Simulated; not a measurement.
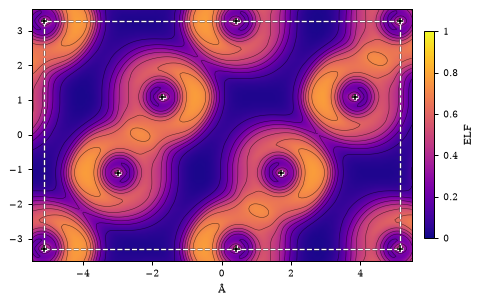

The ELF on a plane through atoms (crosses mark nuclei in the plane).

These are results of an electronic-structure code, DFT PBE, scalar-relativistic, plane waves, PAW, not measurements.

Candidates:
A. TaP, a = 3.33 Å, b = 3.33 Å, c = 11.39 Å, α = 90.00°, β = 90.00°, γ = 90.00°. Space group I4₁/amd; started from the TaP prototype; computed pressure about 19 GPa in this cell.
B. ZnO, a = 3.25 Å, b = 3.25 Å, c = 5.20 Å, α = 90.00°, β = 90.00°, γ = 120.00°. Space group P6₃mc; started from the ZnO prototype; computed pressure about 5 GPa in this cell.
C. As, a = 3.80 Å, b = 3.80 Å, c = 10.26 Å, α = 90.00°, β = 90.00°, γ = 120.00°. Space group R-3m; started from the A7 prototype; computed pressure about 2 GPa in this cell.

Which candidate gave the map?

Candidate C: As on the (110) plane of the conventional cell, which holds As. As–As (2.54 Å): the ELF peaks at about 0.75 between the atoms.

Time and hardware: 3 timed runs behind this (PBE single point; inputs of 2 to 4 atoms) took 4.3 to 17 s of wall time each, on 4 threads of various Arm Neoverse and Intel Xeon processors. The hosts were shared, so the times are rough. The program was a development build.
